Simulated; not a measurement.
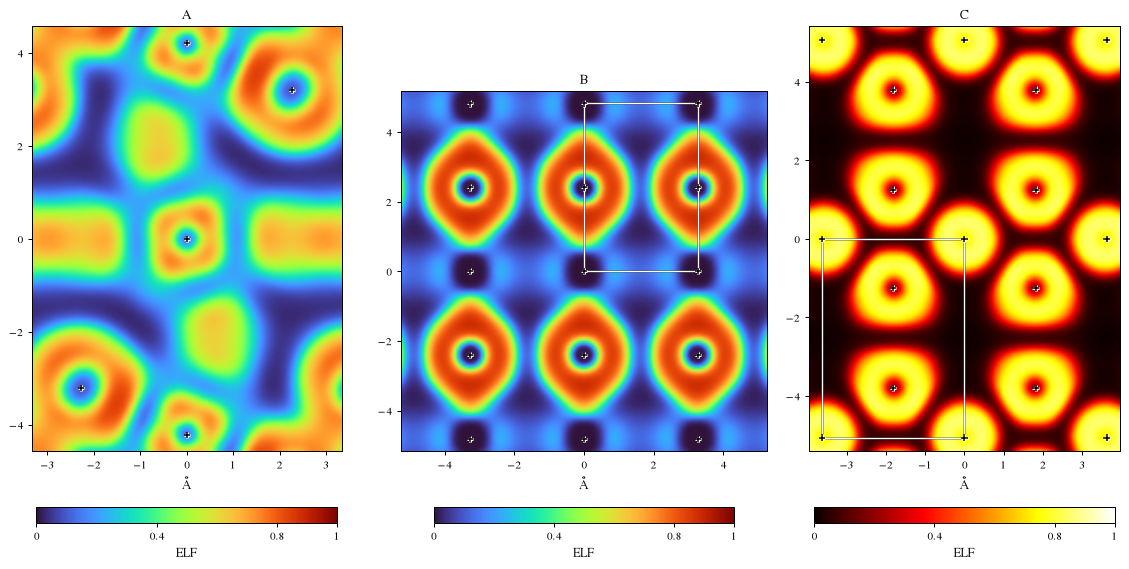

The ELF of 3 systems, each on a plane through atoms (crosses mark nuclei in the plane).

All numbers below come from an electronic-structure code, DFT, r2SCAN, plane waves, PAW.

System 1: RuSe$_{2}$, the (101) plane of the conventional cell. Space group Pa-3; a cell that goes back to a database of computed crystals (as listed there, or changed since), not necessarily the ambient phase; started from the database structure prototype, which need not be the ambient phase; computed without spin polarisation.

```cif
data_structure
_symmetry_space_group_name_H-M 'P 1'
_symmetry_Int_Tables_number 1
_cell_length_a 5.9708
_cell_length_b 5.9708
_cell_length_c 5.9708
_cell_angle_alpha 90.000
_cell_angle_beta 90.000
_cell_angle_gamma 90.000
_cell_volume 212.86
loop_
_atom_site_label
_atom_site_type_symbol
_atom_site_fract_x
_atom_site_fract_y
_atom_site_fract_z
_atom_site_occupancy
Ru1 Ru 0.00000 0.50000 0.50000 1
Ru2 Ru 0.50000 0.50000 0.00000 1
Ru3 Ru 0.50000 0.00000 0.50000 1
Ru4 Ru 0.00000 0.00000 0.00000 1
Se1 Se 0.38025 0.11975 0.88025 1
Se2 Se 0.11975 0.88025 0.38025 1
Se3 Se 0.88025 0.38025 0.11975 1
Se4 Se 0.61975 0.61975 0.61975 1
Se5 Se 0.38025 0.38025 0.38025 1
Se6 Se 0.11975 0.61975 0.88025 1
Se7 Se 0.88025 0.11975 0.61975 1
Se8 Se 0.61975 0.88025 0.11975 1
```

System 2: BeS, the (100) plane of the conventional cell. Space group I4/mmm; started from the rocksalt prototype, which need not be the ambient phase; changed on purpose from its base cell (uniaxial x strain +4.0%); computed pressure about −4 GPa in this cell.

```cif
data_structure
_symmetry_space_group_name_H-M 'P 1'
_symmetry_Int_Tables_number 1
_cell_length_a 3.2772
_cell_length_b 3.2772
_cell_length_c 4.8200
_cell_angle_alpha 90.000
_cell_angle_beta 90.000
_cell_angle_gamma 90.000
_cell_volume 51.77
loop_
_atom_site_label
_atom_site_type_symbol
_atom_site_fract_x
_atom_site_fract_y
_atom_site_fract_z
_atom_site_occupancy
Be1 Be 0.50000 0.50000 0.50000 1
Be2 Be 0.00000 0.00000 0.00000 1
S1 S 0.50000 0.50000 0.00000 1
S2 S 0.00000 0.00000 0.50000 1
```

System 3: HfO$_{2}$, the (100) plane of the conventional cell. Space group Immm; started from the measured structure prototype, which need not be the ambient phase; changed on purpose from its base cell (shear xy strain -2.4%).

```cif
data_structure
_symmetry_space_group_name_H-M 'P 1'
_symmetry_Int_Tables_number 1
_cell_length_a 3.5344
_cell_length_b 3.6192
_cell_length_c 5.0584
_cell_angle_alpha 90.000
_cell_angle_beta 90.000
_cell_angle_gamma 90.000
_cell_volume 64.71
loop_
_atom_site_label
_atom_site_type_symbol
_atom_site_fract_x
_atom_site_fract_y
_atom_site_fract_z
_atom_site_occupancy
Hf1 Hf 0.00000 0.00000 0.00000 1
Hf2 Hf 0.50000 0.50000 0.50000 1
O1 O 0.50000 0.00000 0.25169 1
O2 O 0.00000 0.50000 0.75169 1
O3 O 0.00000 0.50000 0.24831 1
O4 O 0.50000 0.00000 0.74831 1
```

Question: Which map belongs to which system?

Answer: Panel A is system 1, RuSe$_{2}$: the plane holds Ru and Se. Ru–Se (2.49 Å): the ELF is about 0.45 at the midpoint. Panel B is system 2, BeS: the plane holds Be and S. Be–S (2.41 Å): the ELF peaks at about 0.90 in the valence shell of S, 0.9 Å from its nucleus, and is about 0.80 at the midpoint. Panel C is system 3, HfO$_{2}$: the plane holds Hf and O. Hf–O (2.20 Å): the ELF peaks at about 0.85 in the valence shell of O, 0.6 Å from its nucleus, and drops to about 0.15 between the two atoms; no localised pair shows between them.

Cost: 3 timed runs behind this (r2SCAN single point; inputs of 2 to 12 atoms) took 1.1 to 23 s of wall time each, on 4 threads of various Arm Neoverse processors. Launch command of the longest: `dft run input.yaml --threads 4 --pin off --max-ram 7372MiB --backend cpu --events-out ev --progress --plain --runs-dir out`. The hosts were shared with other jobs. The program was a development build.
